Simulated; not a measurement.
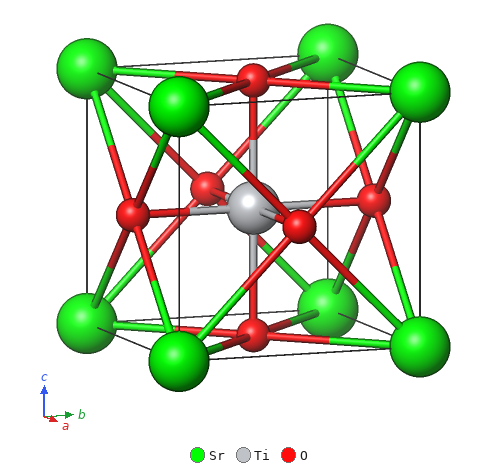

An orthographic ball-and-stick view of the structure, slightly off an axis. The lines enclose the conventional unit cell; boundary atoms appear with their images.

The cell is given by a = 3.972 Å, b = 3.972 Å, c = 3.972 Å, α = 90.00°, β = 90.00°, γ = 90.00°.

### What is the formula unit?

SrTiO$_{3}$. The cell holds 1 Sr, 1 Ti, 3 O, counting shared atoms by their share.

### Give the prototype.

Cubic perovskite.

### Describe the environment of the Ti atoms.

Each Ti has six O in an octahedral arrangement at about 2.0 Å.

It goes back to a structure listed in the Materials Project. Earlier steps of the study, as a rule a relaxation of our own, may have changed the cell and positions, so they can lie some per cent off the listed ones. It was run through an electronic-structure code as a DFT input.

Timing: a run of the calculation behind this (5 atoms in its input, 3 SCF iterations) took 9.3 s on one thread of Arm Neoverse V2, with a peak memory of 0.38 GiB. The host was shared, and the program was a development build.
